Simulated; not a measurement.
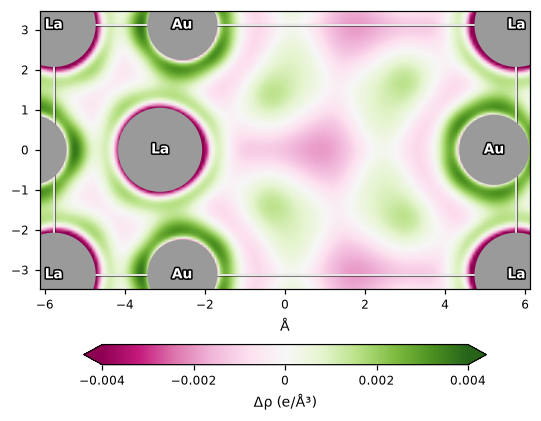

LaAu: difference of two self-consistent densities at the same geometry, ρ(LDA) − ρ(PBE), on the (101) plane of the conventional cell. Grey discs cover the cores, where the PAW densities can't be compared. Cores are masked to 1.0 Å (La) and 0.9 Å (Au).

Space group Cmcm. Spin-orbit coupling, left out here, splits and shifts the levels of such heavy elements, by tenths of an eV up to several eV. The cell comes from a database of computed structures, not from a measurement.

Both runs: unnamed code, scalar-relativistic, plane waves and PAW, same cutoff, k-points and PAW files (made with PBE).

**What differs between the two levels of theory?**

Against PBE, and outside the masked cores, the largest gain, 0.005 e/Å³, lies 1.1 Å from a gold nucleus, and the largest loss lies at the edge of the masked core of La.
- Bader charges are La +1.40 and Au −1.40 e with PBE and La +1.38 and Au −1.38 e with LDA. Among metals such charges hang on how the charge between the atoms is shared out.
- At this volume the pressure is 1 GPa with PBE and −5 GPa with LDA.

Cost: of two timed runs behind this (inputs of 4 atoms), the shorter took 1.8 min of wall time and the longer 2 min, on one thread of Arm Neoverse N1. Launch command: `dft run input.yaml --threads 1 --pin off --max-ram 2560MiB --backend cpu --events-out ev --progress --plain --runs-dir out`. The hosts were shared with other jobs. The program was a development build.
